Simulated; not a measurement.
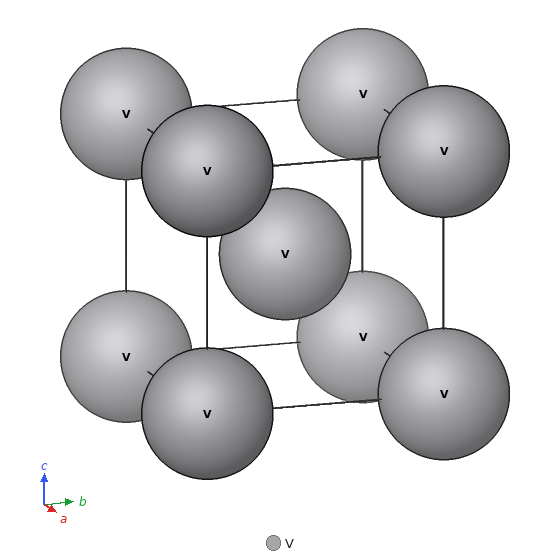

The figure gives a spheres-only picture of the atoms, viewed from a general direction. The lines enclose the conventional unit cell; boundary atoms appear with their images.

Describe the crystal.

The element is vanadium. Space group: Im-3m (No. 229). Lattice: body-centred cubic. The prototype is body-centred cubic (W type). The cell holds two atoms. V is coordinated by eight V in a cubic arrangement. Not all metal-metal contacts are counted.

It derives from a measured structure from the Crystallography Open Database. The cell was then strained or its atoms displaced on purpose. It was the input of a calculation with the program.

At this level of theory the cell isn't at rest (stretched, at -15 GPa), so its distances can differ from those at equilibrium, the more so the softer the solid.

Run time: a run of the calculation behind this took 7.9 s of wall time on one thread of Arm Neoverse V2, with a peak memory of 0.38 GiB. The host was shared with other jobs. The program was a development build.
